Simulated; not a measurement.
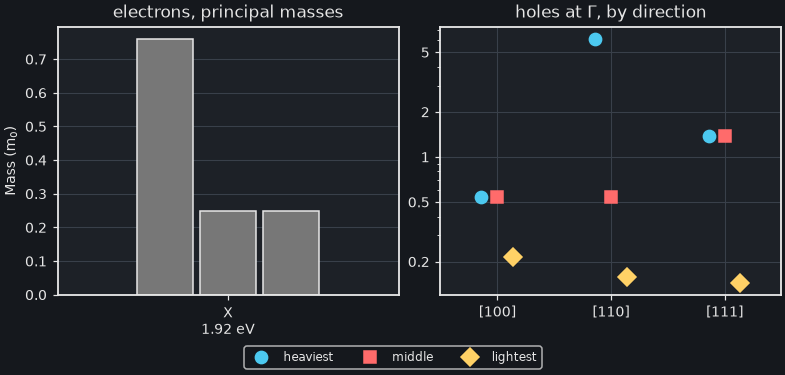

Effective masses at the band extrema of zincblende AlP, space group F-43m (No. 216), 2 atoms in the primitive cell, in a cell relaxed beforehand (cubic a = 5.478 Å), in units of the free-electron mass, from finite differences of the levels. Left, the three principal masses of each conduction valley, with its energy above the valence top; right, the masses of the bands that meet at the valence top.

Method: r2SCAN, all-electron LAPW, no spin polarisation, no spin-orbit coupling, 8×8×8 k mesh, fixed occupations.

**What are the masses of the lowest valley?**

It lies at X, 1.92 eV above the valence top, with one mass of 0.759 and two of 0.248. Its 3 equivalent valleys give a density-of-states mass N^(2/3) (m1 m2 m3)^(1/3) = 0.749, and averaged over them a conductivity mass 3/(1/m1 + 1/m2 + 1/m3) = 0.32.

**How do the hole masses depend on direction?**

Along [100] 0.541, 0.541 and 0.215; along [110] 6.15, 0.541 and 0.158; along [111] 1.38, 1.38 and 0.145.

LDA, GGA and most meta-GGA functionals understate gaps. Without spin-orbit coupling the bands that meet at the top aren't the heavy and light holes of experiment. An understated gap makes light masses too light.

Time and hardware: the run behind this (2 atoms in its input) took 4.4 s on one thread of Intel Xeon 6975P-C (Granite Rapids), with a peak memory of 0.32 GiB. The command was `dft run input.yaml --threads 1 --pin off --max-ram 3072MiB --backend cpu --events-out ev --progress --plain --runs-dir out`. The host was shared, so the time is rough. The program was a development build.
